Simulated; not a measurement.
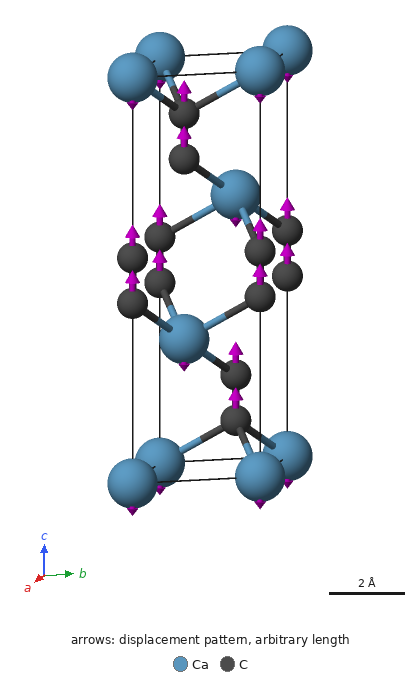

The lowest optical mode of solid CaC2 relaxed at 14 GPa, space group R-3m (No. 166), at the zone centre. Displacements are drawn as purple arrows; their common scale and sign are arbitrary. Style: ball-and-stick. Shown: the conventional cell (3 times the calculation's cell), slightly off an axis. Lengths and directions refer to the drawn axes.

Level of theory: DFT PBEsol, scalar-relativistic, plane waves, PAW. (plane-wave cutoff 420 eV; k-point mesh 9 × 9 × 9; occupations fixed; target pressure 14 GPa; no spin polarisation)

Frequencies are those without the non-analytic (LO–TO) term.

Q: Is the structure stable against all modes at this point?

A: Yes: this softest mode has a real frequency, and so have all others here. That speaks for this wave vector alone: the rest of the zone isn't judged here. This is the A₂u mode at 298 cm⁻¹, the lowest optical level, infrared-active by symmetry. The C sublattice moves against the Ca sublattice, along c; the kinetic energy is shared as C 63 %, Ca 37 %. Its infrared intensity is 8.8 (D/Å)²/amu.

Time and hardware: the PBEsol phonon run behind this took 89 s of wall time on one thread (processor not recorded). The program was a development build.
